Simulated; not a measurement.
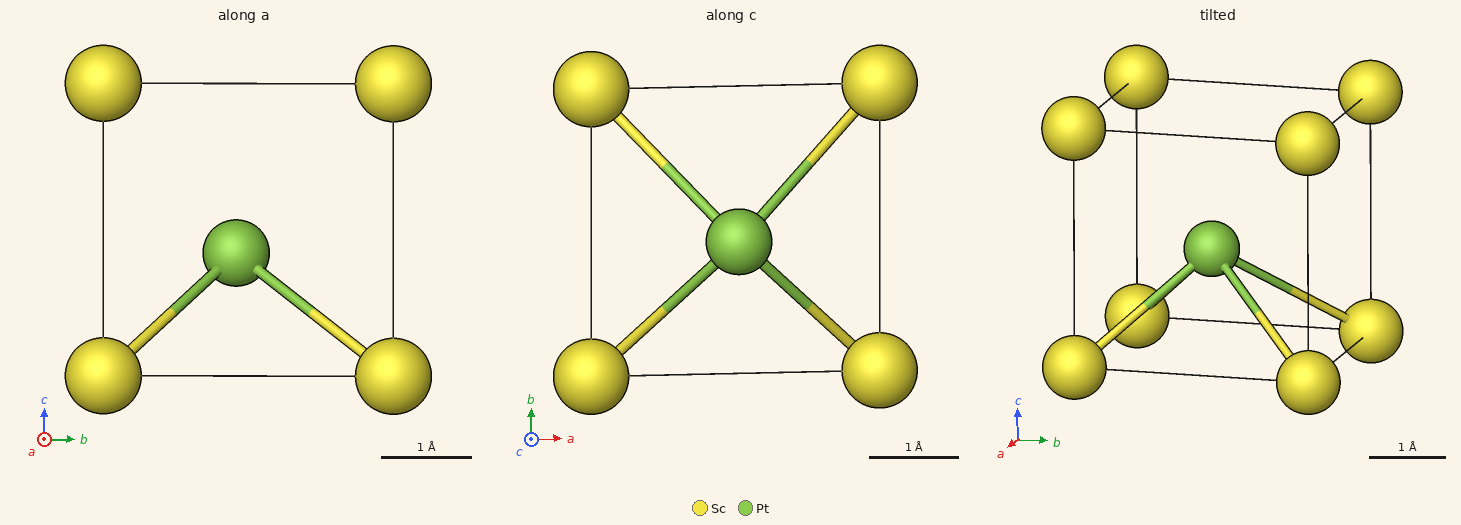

View along the a axis, along the c axis and slightly off an axis, drawn as a ball-and-stick model. The box is the unit cell; atoms on or close to its faces, edges and corners are drawn wherever they repeat.

Lattice: a = 3.251 Å, b = 3.238 Å, c = 3.264 Å, α = 90.09°, β = 89.33°, γ = 88.75°.

Q: Which compound is drawn?

A: ScPt. The cell holds 1 Sc, 1 Pt, counting shared atoms by their share.

Q: What pseudo-symmetry does the cell have?

A: It is a distorted form of a primitive cubic structure, space group Pm-3m (No. 221) within 0.60 Å: caesium chloride (CsCl, B2) type.

The structure was taken from a structure as deposited in the Crystallography Open Database. The cell was then strained or its atoms displaced on purpose. It was run through an electronic-structure code as a DFT input.

At this level of theory the cell isn't at rest (compressed, at 5 GPa and force components up to 1.2 eV/Å), so its distances can differ from those at equilibrium, the more so the softer the solid.

The PBEsol single point behind this (2 atoms in its input) took 5.2 s of wall time on 2 threads (processor not recorded). The program was a development build.
